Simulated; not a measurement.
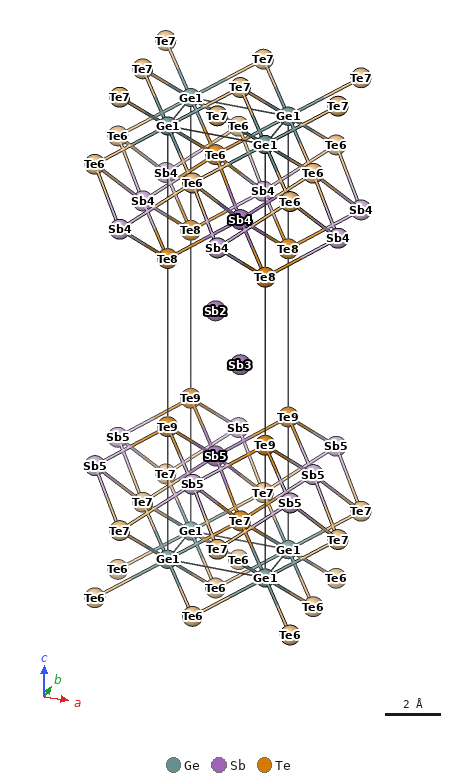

The input geometry of run 1 (ball-and-stick view of the cell of the calculation, seen slightly off an axis; neighbours outside the cell are drawn fainter; atoms are numbered from 1 in the order of the input). An atom can appear more than once, as a periodic image.

# GeSb$_{4}$Te$_{4}$: a failed or faulty run and its cure

System: GeSb$_{4}$Te$_{4}$ (P-3m1, 9 atoms in the cell).
Method of run 1: DFT, PBE, plane waves, PAW, no spin polarisation.

The structure derives from a Materials Project entry. Some settings of this run were made unusual or wrong on purpose. Text and figures count atoms from 1; the logs count them from 0 in places.

Input file, run 1:
```yaml
crystal:
  lattice:
    - [4.6763835402, 0.0, 0.0]
    - [-2.3381917701, 4.0498669437, 0.0]
    - [0.0, 0.0, 16.2367197583]
  atoms:
    - { symbol: Ge, position: [0.0, 0.0, 0.0] }
    - { symbol: Sb, position: [0.3333333333, 0.6666666667, 0.5440991995] }
    - { symbol: Sb, position: [0.6666666667, 0.3333333333, 0.4559008005] }
    - { symbol: Sb, position: [0.6666666667, 0.3333333333, 0.7907683463] }
    - { symbol: Sb, position: [0.3333333333, 0.6666666667, 0.2092316537] }
    - { symbol: Te, position: [0.3333333333, 0.6666666667, 0.9045184749] }
    - { symbol: Te, position: [0.6666666667, 0.3333333333, 0.0954815251] }
    - { symbol: Te, position: [0.0, 0.0, 0.6939667076] }
    - { symbol: Te, position: [0.0, 0.0, 0.3060332924] }
basis:
  ecutwfc: 420
kpoints:
  mp_grid: { grid: [1, 1, 1] }
hamiltonian:
  xc: pbe
scf:
  occupations: { method: gaussian, width: 0.03 }
  max_iter: 80
output:
  forces: true
  eigenvalues: true
  stress: true
```

Launched with:
```bash
dft run input.yaml --threads 2 --pin off --max-ram 5120MiB --backend cpu --events-out ev --progress --plain --runs-dir out
```

Hardware: 2 threads of Arm Neoverse V2, 24 GiB of memory available, shared host.

Output, shortened to warnings, some set-up lines, iterations and results (run 1):
```
Basis set: ecut = 420 eV, 5953 PW (Γ), exchange–correlation on 64×64×240 points (8 copies of the dense FFT grid, shifted against one another)
Symmetry: 12 space group operations
k-points: 1
Initial density: superposition of atomic densities (neutral atoms: chi_scale 0, normalization atom), corrected by the library's trained network
[...]
SCF iter   1: F=—  HF=-58130.522323 eV  |F-HF|=—  |Δ(HF+E_count)|=         —  Δρ=2.13e-2  dr2=1.04e1  ethr=1.77e-3  ⟨swp⟩=8.0  Hψ=330  notcnv=0  defer=2
SCF iter   2: F=—  HF=-58130.529413 eV  |F-HF|=—  |Δ(HF+E_count)|=   7.09e-3  Δρ=2.29e-2  dr2=3.47e1  ethr=1.77e-3  ⟨swp⟩=3.0  Hψ=129  notcnv=0  defer=5  recentre
SCF iter   3: F=—  HF=-58129.991020 eV  |F-HF|=—  |Δ(HF+E_count)|=   5.38e-1  Δρ=1.62e-2  dr2=6.90e0  ethr=1.77e-3  ⟨swp⟩=3.0  Hψ=114  notcnv=0  defer=2
SCF iter   4: F=—  HF=-58129.562069 eV  |F-HF|=—  |Δ(HF+E_count)|=   4.29e-1  Δρ=1.13e-2  dr2=1.46e0  ethr=1.77e-3  ⟨swp⟩=3.0  Hψ=96  notcnv=0  defer=1
SCF iter   5: F=—  HF=-58129.745158 eV  |F-HF|=—  |Δ(HF+E_count)|=   1.83e-1  Δρ=1.70e-2  dr2=1.51e1  ethr=1.06e-3  ⟨swp⟩=3.0  Hψ=100  notcnv=0  defer=2  recentre
[... 10 lines ...]
SCF iter  16: F=—  HF=-58129.415960 eV  |F-HF|=—  |Δ(HF+E_count)|=   4.33e-8  Δρ=2.12e-5  dr2=1.64e-5  ethr=9.34e-9  ⟨swp⟩=1.0  Hψ=81  notcnv=0  defer=2
SCF iter  17: F=—  HF=-58129.415960 eV  |F-HF|=—  |Δ(HF+E_count)|=   6.78e-8  Δρ=1.34e-5  dr2=8.08e-6  ethr=9.34e-9  ⟨swp⟩=1.0  Hψ=81  notcnv=0  defer=2
SCF iter  18: F=—  HF=-58129.415960 eV  |F-HF|=—  |Δ(HF+E_count)|=   6.85e-8  Δρ=1.96e-6  dr2=1.02e-7  ethr=5.86e-9  ⟨swp⟩=1.0  Hψ=81  notcnv=0  defer=2
SCF iter  19: F=-58129.415960 eV  HF=-58129.415960 eV  |F-HF|=7.91e-8  |Δ(HF+E_count)|=   4.15e-9  Δρ=1.36e-6  dr2=8.40e-8  ethr=7.25e-11  ⟨swp⟩=17.0  Hψ=424  notcnv=0
SCF 1 converged in 19 iterations: F = -58129.415960 eV  dr2 = 8.40e-8
SCF converged after 19 iterations
Free energy (F): -58129.415960 eV
Harris-Foulkes:  -58129.415960 eV  (|F-HF|=7.91e-8)
Internal energy: -58129.389287 eV  (E = F + TS)
E sigma→0 (E₀):  -58129.402623 eV
Entropy (-TS):   -0.026673 eV (-2.964 meV/atom)
Fermi energy:    7.917177 eV
--- Per-component energies (eV) ---
  E_band       = -1952.381179
  E_kinetic    = 1688.079660
  E_local      = -14970.916621  (includes V_loc(G=0)·N_el)
  E_nonlocal   = 617.914737
  E_hartree    = 7682.526261
  E_xc         = -1129.050102
  E_vxc        = -867.862865  (∫ρ·V_xc dr)
  E_paw        = -38956.162662  (= ΣΔE_a)
  E_vpaw       = -3784.656564  (= ΣTr[D̂ρ^β])
  E_aug_tail   = -0.000416  (compensation charges beyond the density's cutoff)
  E_ewald      = -13061.780143
  E_smearing   = -0.026673  (= −TS)
  E_closure    = 0.000000  (closes the sum)
  Σ components = -58129.415960   (vs F -58129.415960, Δ=0.00e0)
--- Forces (eV/Å), atoms counted from 1 ---
  atom   1  Ge     0.00000000     0.00000000     0.00000000
  atom   2  Sb    -0.00000000    -0.00000000    -1.91828537
  atom   3  Sb     0.00000000     0.00000000     1.91828537
  atom   4  Sb     0.00000000    -0.00000000    -1.18745668
  atom   5  Sb     0.00000000     0.00000000     1.18745668
  atom   6  Te     0.00000000     0.00000000     0.12184514
  atom   7  Te    -0.00000000    -0.00000000    -0.12184514
  atom   8  Te     0.00000000     0.00000000     1.93717542
  atom   9  Te     0.00000000    -0.00000000    -1.93717542
  max |Σ_I F_I| component: 1.38e-25 eV/Å
--- Stress (GPa, compression-positive) ---
       26.277948       0.000000      -0.000000
        0.000000      26.277948       0.000000
        0.000000       0.000000      -6.424667
  P = ⅓ Tr σ = 15.3771 GPa (153.771 kbar)
```

Q: Diagnose this run and give a change of the input that cures it.

A: A setting was made wrong on purpose: one k-point for a small cell (`kpoints.mp_grid.grid`). One point cannot sample the zone of a small cell. The program still converged; that alone doesn't make its numbers results for the intended system.

A run of the same system that converges differs from this input as follows (lines with − go, lines with + come):
```diff
-  mp_grid: { grid: [1, 1, 1] }
+  mp_grid: { grid: [12, 12, 2] }
-  max_iter: 80
```

Output, shortened to warnings, some set-up lines, iterations and results (run 2):
```
Basis set: ecut = 420 eV, 5953 PW (Γ), exchange–correlation on 64×64×240 points (8 copies of the dense FFT grid, shifted against one another)
Symmetry: 12 space group operations
k-points: 38 of 288
Initial density: superposition of atomic densities (neutral atoms: chi_scale 0, normalization atom), corrected by the library's trained network
[...]
SCF iter   1: F=—  HF=-58152.837809 eV  |F-HF|=—  |Δ(HF+E_count)|=         —  Δρ=1.64e-3  dr2=1.38e-1  ethr=1.77e-3  ⟨swp⟩=6.5  Hψ=11939  notcnv=0  defer=13
SCF iter   2: F=—  HF=-58153.030107 eV  |F-HF|=—  |Δ(HF+E_count)|=   1.92e-1  Δρ=6.46e-3  dr2=3.71e0  ethr=9.97e-5  ⟨swp⟩=3.5  Hψ=6072  notcnv=0  defer=268
SCF iter   3: F=—  HF=-58152.824600 eV  |F-HF|=—  |Δ(HF+E_count)|=   2.06e-1  Δρ=6.32e-4  dr2=3.63e-3  ethr=9.97e-5  ⟨swp⟩=4.1  Hψ=5973  notcnv=0  defer=273
SCF iter   4: F=—  HF=-58152.823903 eV  |F-HF|=—  |Δ(HF+E_count)|=   6.97e-4  Δρ=2.00e-4  dr2=2.40e-4  ethr=2.63e-6  ⟨swp⟩=2.1  Hψ=6127  notcnv=0  defer=192
SCF iter   5: F=—  HF=-58152.823866 eV  |F-HF|=—  |Δ(HF+E_count)|=   3.74e-5  Δρ=6.19e-5  dr2=3.73e-5  ethr=1.74e-7  ⟨swp⟩=2.0  Hψ=5488  notcnv=0  defer=155
SCF iter   6: F=—  HF=-58152.823878 eV  |F-HF|=—  |Δ(HF+E_count)|=   1.26e-5  Δρ=2.07e-5  dr2=8.57e-6  ethr=2.70e-8  ⟨swp⟩=2.0  Hψ=5490  notcnv=0  defer=155
SCF iter   7: F=—  HF=-58152.823877 eV  |F-HF|=—  |Δ(HF+E_count)|=   1.39e-6  Δρ=7.96e-6  dr2=3.07e-7  ethr=6.21e-9  ⟨swp⟩=2.0  Hψ=3426  notcnv=0  defer=155
SCF iter   8: F=-58152.823877 eV  HF=-58152.823877 eV  |F-HF|=6.31e-9  |Δ(HF+E_count)|=   3.45e-8  Δρ=3.30e-6  dr2=4.86e-8  ethr=7.25e-11  ⟨swp⟩=11.2  Hψ=13590  notcnv=0
SCF 1 converged in 8 iterations: F = -58152.823877 eV  dr2 = 4.86e-8
SCF converged after 8 iterations
Free energy (F): -58152.823877 eV
Harris-Foulkes:  -58152.823877 eV  (|F-HF|=6.31e-9)
Internal energy: -58152.823632 eV  (E = F + TS)
E sigma→0 (E₀):  -58152.823754 eV
Entropy (-TS):   -0.000245 eV (-0.027 meV/atom)
Fermi energy:    7.734538 eV
--- Per-component energies (eV) ---
  E_band       = -2048.025863
  E_kinetic    = 1644.048299
  E_local      = -14883.252651  (includes V_loc(G=0)·N_el)
  E_nonlocal   = 616.214484
  E_hartree    = 7611.172505
  E_xc         = -1119.310050
  E_vxc        = -855.859753  (∫ρ·V_xc dr)
  E_paw        = -38959.915659  (= ΣΔE_a)
  E_vpaw       = -3791.524255  (= ΣTr[D̂ρ^β])
  E_aug_tail   = -0.000417  (compensation charges beyond the density's cutoff)
  E_ewald      = -13061.780143
  E_smearing   = -0.000245  (= −TS)
  E_closure    = -0.000000  (closes the sum)
  Σ components = -58152.823877   (vs F -58152.823877, Δ=0.00e0)
--- Forces (eV/Å), atoms counted from 1 ---
  atom   1  Ge    -0.00000000     0.00000000     0.00000000
  atom   2  Sb     0.00000000     0.00000000    -0.04863908
  atom   3  Sb     0.00000000    -0.00000000     0.04863908
  atom   4  Sb    -0.00000000     0.00000000    -0.13906726
  atom   5  Sb     0.00000000    -0.00000000     0.13906726
  atom   6  Te     0.00000000    -0.00000000    -0.01188601
  atom   7  Te    -0.00000000     0.00000000     0.01188601
  atom   8  Te     0.00000000    -0.00000000     0.04240745
  atom   9  Te    -0.00000000     0.00000000    -0.04240745
  max |Σ_I F_I| component: 7.23e-19 eV/Å
--- Stress (GPa, compression-positive) ---
       -4.671442       0.000000      -0.000000
        0.000000      -4.671442      -0.000000
       -0.000000      -0.000000      -0.163228
  P = ⅓ Tr σ = -3.1687 GPa (-31.687 kbar)
```

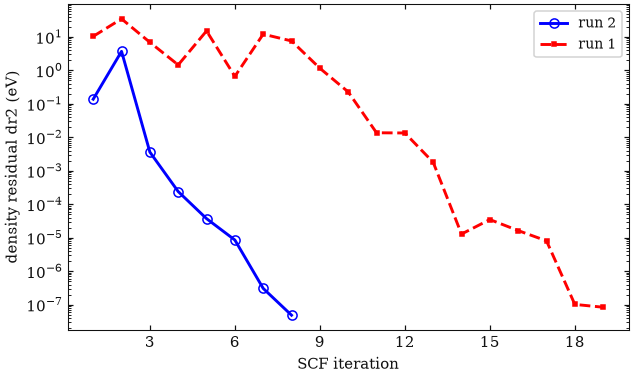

Convergence of the two runs: density residual dr2 against the SCF iteration. Run 2 takes 8 iterations in all, and run 1 takes 19.

The two runs side by side:

| quantity | run 1 | run 2 |
| --- | --- | --- |
| outcome | converged | converged |
| free energy per atom (eV) | −6458.8240 | −6461.4249 |
| energy per atom, smearing taken to zero (eV) | −6458.8225 | −6461.4249 |
| pressure (GPa) | 15.38 | −3.17 |
| largest force (eV/Å) | 1.937 | 0.139 |
| SCF iterations | 19 | 8 |
| irreducible k-points | 1 | 38 |
| plane waves at Γ | 5953 | 5953 |
| wall time (shared host) | 2.4 s | 29 s |

The free energy of run 2 is 2600.9 meV per atom lower, which comes mainly from the change of mesh; a solver setting shouldn't move a converged energy. The pressure goes from 15.38 to −3.17 GPa. The largest force goes from 1.937 to 0.139 eV/Å. The SCF takes 8 iterations against 19. The irreducible k-points go from 1 to 38. On the same kind of shared host run 2 took about 12 times as long.
